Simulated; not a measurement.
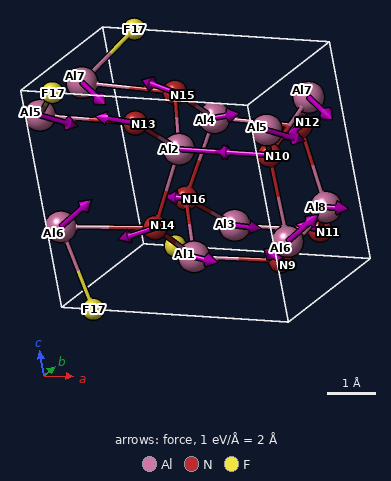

Starting geometry of a defect cell of composition Al$_{8}$N$_{8}$F (cell charge −1) (coarse preliminary run) with the computed forces as purple arrows. Style: ball-and-stick. Shown: the cell of the calculation, slightly off an axis.

Case: F interstitial, charge -1, atoms relaxed at the host's cell.

All numbers below come from DFT PBE, scalar-relativistic, plane waves, PAW. Set-up: plane-wave cutoff 420 eV; k-point mesh 1 × 1 × 1; occupations gaussian; smearing width 0.01 eV; no spin polarisation; atoms relaxed in a fixed cell; force threshold 0.025 eV/Å; at most 45 steps.

> Is this structure relaxed? If not, where do the atoms go?

It isn't relaxed: the largest force vector, on Al2, is 0.63 eV/Å. The atoms end up moving mostly along the starting forces (cosine between the two patterns 0.89). After 4 geometry steps the energy has fallen by 88.7 meV per cell of the calculation. The largest force component goes from 0.63 to 0.01 eV/Å. The atom that moves furthest is N10 (0.048 Å along −a). By element the largest moves are N 0.048 Å, Al 0.037 Å, F 0.016 Å. The cell stays as it was. Some distances before and after: Al2–N10 2.003 → 1.927 Å, Al5–N13 2.087 → 2.015 Å, Al5–N12 1.924 → 1.945 Å, Al1–N9 1.904 → 1.884 Å. Bond angles that change, for instance: N10–Al7–F17 170.0° → 174.0°, N10–Al7–N15 99.0° → 101.7°, Al2–N10–Al5 102.2° → 104.7°.

Limits of the set-up: the periodic images lie only 5.0 Å apart, so the values are limited by the cell's size; the cell is charged, on a uniform background, and energies carry no finite-size correction.

Run time: the PBE relaxation behind this (17 atoms in its input) took 2.6 s of wall time on 4 threads of Arm Neoverse V1, with a peak memory of 0.33 GiB. Launch command: `dft run input.yaml --threads 4 --pin off --max-ram 8192MiB --backend cpu --events-out ev --progress --plain --runs-dir out`. The machine was shared, so the time is rough. The program was a development build.
